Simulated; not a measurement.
# Geometry relaxation of Ni2Si

System: Ni2Si (P6₃/mmc, 6 atoms in the cell).
Method: DFT, PBE, plane waves, PAW.

The structure derives from an entry of the Crystallography Open Database. The run did not end well. Figures and captions count atoms from 1; the log counts them from 0 in places.

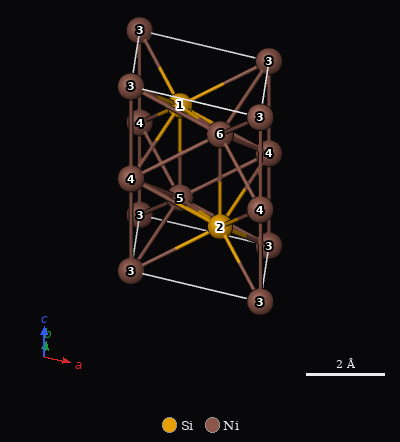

Figure 1. The structure as given in the input (ball-and-stick view of the cell of the calculation, seen at an oblique angle; atoms are numbered from 1 in the order of the input).

### Outcome

```csv
quantity,value
outcome,stopped at the time limit
space group (tolerance 0.01 Å),P6₃/mmc (194)
hardware,"1 thread of Arm Neoverse V2, 24 GiB of memory available, shared host"
wall time,5.8 min
peak memory,1.4 GiB
```

### Diagnosis

Settings noted for this run: accuracy set to high; kpoints.mp_grid.shift set to [0.5, 0.5, 0.5]; crystal.symmetry set to {"detect": false}; basis.ecutwfc removed. The run was cut off by its time limit, so the output is incomplete.

### Input
```yaml
crystal:
  lattice:
    - [3.9827381277, 0.0, 0.0]
    - [-1.9913690638, 3.4491523952, 0.0]
    - [0.0, 0.0, 5.1044693902]
  atoms:
    - { symbol: Si, position: [0.3333333333, 0.6666666667, 0.75] }
    - { symbol: Si, position: [0.6666666667, 0.3333333333, 0.25] }
    - { symbol: Ni, position: [0.0, 0.0, 0.0] }
    - { symbol: Ni, position: [0.0, 0.0, 0.5] }
    - { symbol: Ni, position: [0.3333333333, 0.6666666667, 0.25] }
    - { symbol: Ni, position: [0.6666666667, 0.3333333333, 0.75] }
  symmetry: { detect: false }
kpoints:
  mp_grid: { grid: [12, 12, 8], shift: [0.5, 0.5, 0.5] }
hamiltonian:
  xc: pbe
scf:
  occupations: { method: gaussian, width: 0.1 }
output:
  forces: true
  eigenvalues: true
  stress: true
relax:
  adjacent_minimum: "off"
  f_tol: 0.01
  max_steps: 30
  cell: { stress_tol: 0.1, fix: [volume] }
accuracy: high
```

Run as:
```bash
dft run input.yaml --threads 1 --pin off --max-ram 2560MiB --backend cpu --events-out ev --progress --plain --runs-dir out
```

### Log
```
the start keeps a symmetry that the run doesn't impose, so 6 atoms are moved at random by 1.00e-2 Å, to let the relaxation leave a saddle point. relax.escape_saddle: false keeps them in place
Engine: dft, aarch64-unknown-linux-gnu
Pseudopotentials: kind: paw
Pseudopotential: Si, paw, valence charge 4, recommended cutoff 420 eV (normal), Si.paw
Pseudopotential: Ni, paw, valence charge 18, recommended cutoff 420 eV (normal), Ni.paw
Functional definition: PBE
  parameter kappa = 0.804
  parameter beta = 0.06672455060314922
  exchange = pbe_x(kappa = kappa, mu = beta*pi^2/3)
  correlation = pbe_c(beta = beta)
Crystal: 6 atoms, lattice volume = 70.120 Å³
Basis set: ecut = 420 eV, 1397 PW (Γ), exchange–correlation on 64×64×90 points (8 copies of the dense FFT grid, shifted against one another)
Bands: 48, of which v1, the nominal top of the filled ones, is band 40 counted from 1 (39 counted from 0)
Symmetry: 1 space group operations
k-points: 576 of 1152 (time reversal used)
Non-local potential: Si, projectors of the file, l = 0: 2, l = 1: 2, l = 2: 2
Non-local potential: Ni, projectors of the file, l = 0: 3, l = 1: 2, l = 2: 3, l = 3: 1
PAW form: soft (Blöchl's): semilocal exchange-correlation on the pseudo side does not see the compensation charge
PAW one-centre angular grid: Si, 110 points (default); XC on 64 Gauss nodes
PAW one-centre angular grid: Ni, 590 points (default); XC on 64 Gauss nodes
Initial density: superposition of atomic densities (neutral atoms: chi_scale 0, normalization atom), corrected by the library's trained network
Initial wavefunctions: pseudopotential atomic-orbital guess
Functional: x = pbe(κ = 0.804, μ = 0.2195149727645171), c = pbe(β = 0.06672455060314922)
SCF iter   1: F=—  HF=-24633.367145 eV  |F-HF|=—  |Δ(HF+E_count)|=         —  Δρ=1.01e-2  dr2=5.19e-2  ethr=1.77e-3  ⟨swp⟩=5.7  Hψ=100697  notcnv=0  defer=15
preconditioner: auto → Kerker (q_TF=auto, 2.789 Å⁻¹)  [metal: Δε(μ)=0.003 eV  Ē_g=6.733 eV  σ=0.100 eV  W_gap=0.02  n_scr=22 (ndim 8)  ℏωp=30.7 eV  f_vac=0.000  D(μ)=3.98/eV (n_scr^D=40)]
SCF iter   2: F=—  HF=-24633.364733 eV  |F-HF|=—  |Δ(HF+E_count)|=   2.41e-3  Δρ=3.58e-3  dr2=7.12e-3  ethr=6.49e-5  ⟨swp⟩=1.9  Hψ=33742  notcnv=0  defer=172
SCF iter   3: F=—  HF=-24633.364447 eV  |F-HF|=—  |Δ(HF+E_count)|=   2.86e-4  Δρ=8.80e-4  dr2=5.66e-4  ethr=8.90e-6  ⟨swp⟩=1.4  Hψ=26950  notcnv=0  defer=172
SCF iter   4: F=—  HF=-24633.364424 eV  |F-HF|=—  |Δ(HF+E_count)|=   2.30e-5  Δρ=2.54e-4  dr2=3.65e-5  ethr=7.07e-7  ⟨swp⟩=2.5  Hψ=42984  notcnv=0  defer=172
SCF iter   5: F=—  HF=-24633.364420 eV  |F-HF|=—  |Δ(HF+E_count)|=   3.94e-6  Δρ=1.83e-4  dr2=1.81e-5  ethr=4.57e-8  ⟨swp⟩=2.0  Hψ=43820  notcnv=0  defer=172
SCF iter   6: F=—  HF=-24633.364418 eV  |F-HF|=—  |Δ(HF+E_count)|=   2.36e-6  Δρ=3.21e-5  dr2=4.79e-7  ethr=2.26e-8  ⟨swp⟩=2.3  Hψ=35499  notcnv=0  defer=172
SCF iter   7: F=-24633.364418 eV  HF=-24633.364418 eV  |F-HF|=4.13e-9  |Δ(HF+E_count)|=   3.00e-8  Δρ=6.03e-6  dr2=1.08e-8  ethr=1.25e-10  ⟨swp⟩=8.4  Hψ=124957  notcnv=0
SCF 1 converged in 7 iterations: F = -24633.364418 eV  dr2 = 1.08e-8
  greatest PAW one-centre occupation: 1.001 electrons in one spin orbital (limit 2), on the Ni atom at site 2 (counted from 0), in its partial waves of l = 1
relax step   1: F+E_penalty+E_count = -24633.36441791 eV  Δ(F+E_penalty+E_count) = +0.000e0 eV  max|allowed force component| = 1.646e-1 eV/Å  Δτ_max = 0.0000 Å  P = -10.288 GPa  Ω = 70.120 Å³  fix = [volume]  reactions: volume -10.288 GPa  (7 SCF iters, dr2 threshold 1.00e-7 eV, accepted)
Basis set: ecut = 420 eV, 1409 PW (Γ), exchange–correlation on 64×64×90 points (8 copies of the dense FFT grid, shifted against one another)
Initial density: handed on by an earlier stage of this run
Initial wavefunctions: those handed on with the density
iter 1 solved again at ethr=2.50e-7 eV; its pass at ethr=3.10e-3 eV (dr2=2.00e-4 eV) is discarded
SCF iter   1: F=—  HF=-24633.365978 eV  |F-HF|=—  |Δ(HF+E_count)|=         —  Δρ=4.82e-4  dr2=2.04e-4  ethr=2.50e-7  ⟨swp⟩=2.0  Hψ=113485  notcnv=0
preconditioner: auto → Kerker (q_TF=auto, 2.789 Å⁻¹)  [metal: Δε(μ)=0.001 eV  Ē_g=6.725 eV  σ=0.100 eV  W_gap=0.00  n_scr=22 (ndim 8)  ℏωp=30.7 eV  f_vac=0.000  D(μ)=4.02/eV (n_scr^D=40)]
SCF iter   2: F=—  HF=-24633.365936 eV  |F-HF|=—  |Δ(HF+E_count)|=   4.23e-5  Δρ=2.75e-4  dr2=8.70e-5  ethr=2.50e-7  ⟨swp⟩=1.0  Hψ=27648  notcnv=0
SCF iter   3: F=—  HF=-24633.365908 eV  |F-HF|=—  |Δ(HF+E_count)|=   2.77e-5  Δρ=5.06e-5  dr2=3.44e-6  ethr=1.09e-7  ⟨swp⟩=2.0  Hψ=38609  notcnv=0
iter 4 did not close the SCF: its close was put off for the readings that it lacked (scf_convergence_deferred on its scf_iter line)
SCF iter   4: F=-24633.365907 eV  HF=-24633.365908 eV  |F-HF|=3.54e-7  |Δ(HF+E_count)|=   8.25e-7  Δρ=2.52e-5  dr2=3.80e-7  ethr=4.30e-9  ⟨swp⟩=2.0  Hψ=40377  notcnv=0
iter 5 did not close the SCF: its close was put off for the readings that it lacked (scf_convergence_deferred on its scf_iter line)
SCF iter   5: F=-24633.365907 eV  HF=-24633.365907 eV  |F-HF|=5.47e-8  |Δ(HF+E_count)|=   6.11e-8  Δρ=1.01e-5  dr2=5.93e-8  ethr=4.75e-10  ⟨swp⟩=2.0  Hψ=42772  notcnv=0
```

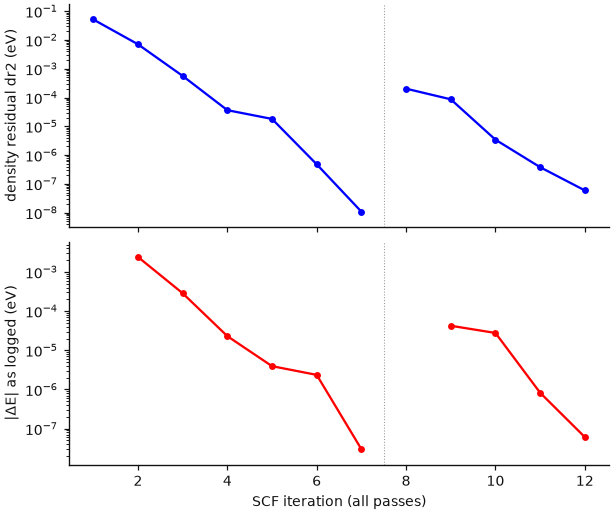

Figure 2. Convergence of the self-consistent field: density residual dr2 and size of the energy change against the SCF iteration. Dotted lines part the SCF passes that the log prints in full.
